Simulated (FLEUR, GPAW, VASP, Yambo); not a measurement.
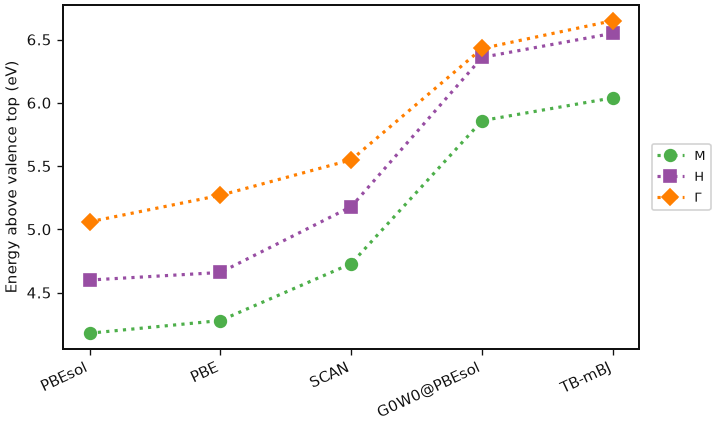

Lowest conduction level at each named k point, counted from the valence-band top at H, by several methods on one cell of layered hexagonal BN, space group P6_3/mmc (No. 194), 4 atoms in the cell; a = 2.498 Å, c = 6.636 Å (hexagonal axes). All runs are without spin-orbit coupling and carry no moments. In some of the methods the smallest gap lies off these points.

```
     method  program  M (eV)  H (eV)  Γ (eV)
     PBEsol    FLEUR    4.18    4.60    5.06
        PBE    FLEUR    4.28    4.66    5.27
       SCAN    FLEUR    4.73    5.18    5.55
G0W0@PBEsol    Yambo    5.86    6.36    6.43
     TB-mBJ     VASP    6.04    6.55    6.65
```

Question: What does G0W0@PBE give? It was run as: PBE, GPAW PAW data sets (gpaw-data 1.2.1), 6×6×2 k mesh, 600 eV cutoff, Fermi-Dirac smearing of 0.001 eV (GPAW), G0W0 with response cutoff 250 eV, frequency model plasmon pole and response bands 321, extrapolated in the response cutoff.

Answer: It starts from PBE, whose row gives 4.28 eV at M in another program. G0W0@PBE gives 6.09 eV at M, 6.60 eV at H and 6.58 eV at Γ, which is +1.81 eV from PBE at M.

Question: How do the methods rank at M?

Answer: From low to high: PBEsol 4.18, PBE 4.28, SCAN 4.73, G0W0@PBEsol 5.86, TB-mBJ 6.04, G0W0@PBE 6.09 eV. Too close to rank are TB-mBJ against G0W0@PBE (different programs, potentials, meshes and cutoffs).

Question: Do the methods agree on which of these conduction levels is lowest?

Answer: Yes: all put it at M.

Settings. PBEsol: all-electron, 12×12×4 k mesh, Fermi-Dirac smearing of 0.05 eV (FLEUR MaX-R8.1 (later development tree)). PBE: all-electron, 12×12×4 k mesh, Fermi-Dirac smearing of 0.05 eV (FLEUR MaX-R8.1 (later development tree)). SCAN: all-electron, 12×12×4 k mesh, Fermi-Dirac smearing of 0.05 eV (FLEUR MaX-R8.1 (later development tree)). G0W0@PBEsol: PBEsol, PseudoDojo 0.4.1 SR PBEsol standard, 6×6×2 k mesh, 1143 eV cutoff, fixed occupations (Yambo 5.3.0), G0W0 with frequency dependence of W plasmon pole, bands in the response 158, bands in the self-energy 158, cutoff of the response matrix 15 Ry and cutoff of exchange and Vxc 84 Ry. TB-mBJ: VASP PAW PBE potentials, release 64 (N, B), 12×12×4 k mesh, 520 eV cutoff, Gaussian smearing of 0.02 eV (VASP 6.6.1).

These are six of the 15 methods that were run on this cell. Runs that lie over 0.07 eV from the median of the programs for their method weren't drawn. The runs come from different programs and meshes, which adds differences of its own. LDA, GGA and most meta-GGA functionals understate gaps. G0W0@PBEsol and G0W0@PBE: the k mesh is coarse, so the values aren't converged. SCAN: the meta-GGA is that of a development version, with a GGA for the radial functions and cores and without core tails. TB-mBJ: the PAW data sets were made with another functional. TB-mBJ: this is a model potential built to give gaps, with no total energy. G0W0@PBE: the quasiparticle gap is taken among the few k points that were corrected. G0W0@PBE: the long-wavelength limit can be off by a per cent or two. Over all k points computed the smallest gap is 4.14 eV in PBEsol, 4.24 eV in PBE, 4.68 eV in SCAN and 6.01 eV in TB-mBJ. The GW runs differ in bands or cutoffs. The GW values that aren't extrapolated fall short of the basis limit.

Wall-clock times with 4 atoms in the input: GPAW, 30 min on one thread. The times give a sense of scale. The hosts were shared, so the times are rough.
